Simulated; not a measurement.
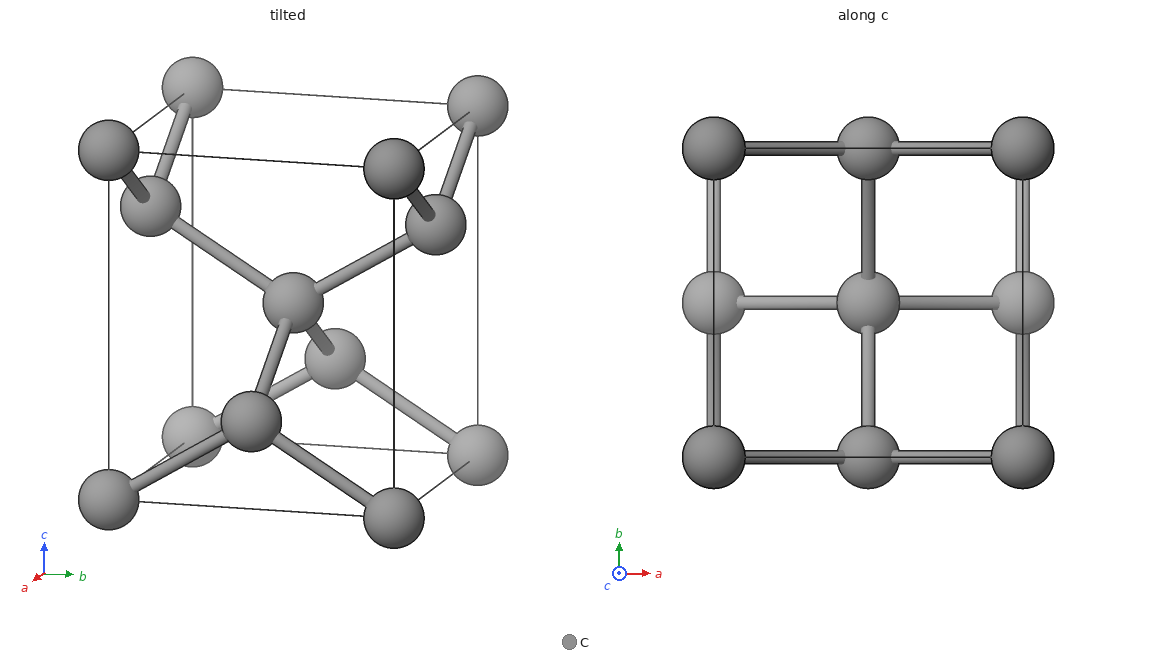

Crystal structure, ball-and-stick style, seen slightly off an axis and along the c axis. Thin lines show the conventional unit cell, with boundary atoms drawn in all their periodic places.

C, space group I4_1/amd (No. 141), a = 2.71 Å, b = 2.71 Å, c = 3.27 Å, α = 90.00°, β = 90.00°, γ = 90.00°.

Calculation details: unnamed code, DFT PBEsol, scalar-relativistic, plane waves, PAW; plane-wave cutoff 420 eV, k-points about 0.25 Å⁻¹ apart, Gaussian smearing of 0.05 eV, no spin polarisation.

**Classify it as metallic or gapped, with the value.**

A semiconductor at this level, with a gap of 0.25 eV on the k-mesh (the true edges may lie between mesh points, so the gap can be somewhat smaller).

**Under what pressure is the structure?**

The computed pressure is -27.2 GPa (stretched: it would shrink). The stress isn't hydrostatic: its largest component is 65.5 GPa in size.

The model was built from a structure as deposited in the Crystallography Open Database. The cell was then strained or its atoms displaced on purpose. A calculation with the program used it as input.

At this level of theory the cell isn't at rest (stretched, at -27 GPa), so its distances can differ from those at equilibrium, the more so the softer the solid.

The PBEsol single point behind this (2 atoms in its input) took 1.6 s of wall time on one thread (processor not recorded). The program was a development build.
